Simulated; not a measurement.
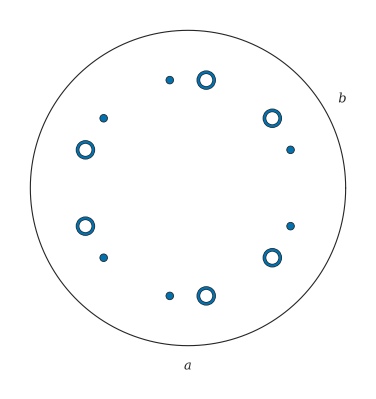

Stereographic projection: filled dots lie in the upper hemisphere, open rings in the lower. The c axis points at the viewer. The poles are all faces of one general form. Computed from the symmetry operations of a computed or model structure of composition CdAg.

### Name the crystal class.

-3m (D3d), order 12, trigonal system: one threefold axis, three twofold axes, three mirror planes, an inversion centre.

### Can such a crystal be piezoelectric, pyroelectric or chiral?

It is centrosymmetric, so neither piezoelectric nor pyroelectric; it is not chiral.

Timing: the LDA single point behind this (2 atoms in its input) took 24 s of wall time on one thread (processor not recorded). The program was a development build.
